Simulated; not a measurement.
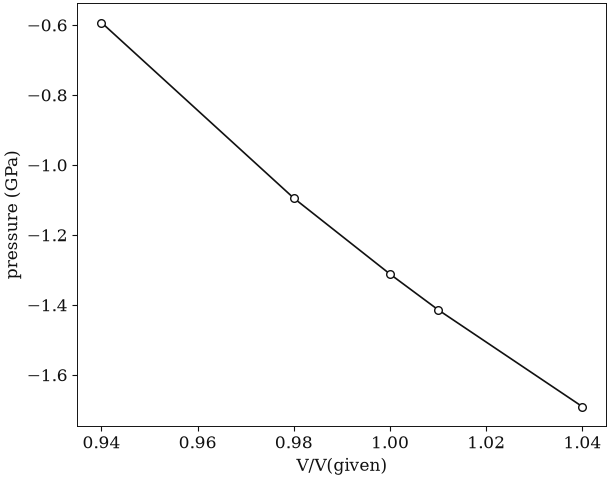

The picture above shows the pressure against V/V(given).

Calculation: periodic Kohn-Sham DFT of a crystal at fixed atoms, scaled to the stated factor times the given cell; pressure positive in compression, energy less spherical unpolarised free atoms. Level: LDA.

Q: For which of these solids was it computed?
A. Li₃Sb, Fm-3m (No. 225), 17.6 Å³/atom
B. LuH₂, Fm-3m (No. 225), 10.6 Å³/atom
C. Li, R-3m (No. 166), 21.1 Å³/atom

A: C, Li: pressure from −1.691 GPa to −0.593 GPa. The others give: LuH₂, pressure from −9.563 GPa to −1.261 GPa; Li₃Sb, pressure from −3.565 GPa to −0.741 GPa.

For Li, limits of the calculation: no gap: field gradients move with the k mesh; the volumes run don't bracket the minimum of the energy, so any equilibrium value is extrapolated; the atomic fractions, and in a volume scan the shape, are frozen while scaling, which makes layered, chain and framework solids too stiff.

For Li₃Sb, limits of the calculation: PAW files made with PBE; no spin-orbit coupling on heavy atoms; the volumes run don't bracket the minimum of the energy, so any equilibrium value is extrapolated.

For LuH₂, limits of the calculation: no spin-orbit coupling on heavy atoms; the volumes run don't bracket the minimum of the energy, so any equilibrium value is extrapolated.

Run times: 15 timed runs behind this (inputs of 3 to 4 atoms) took 2.4 to 20 s of wall time each (median 4 s), on one thread of various Arm Neoverse and Intel Xeon processors. Launch command: `dft run input.yaml --threads 1 --pin off --max-ram 4096MiB --backend cpu --events-out ev --progress --plain --runs-dir out`. The hosts were shared, and the program was a development build.
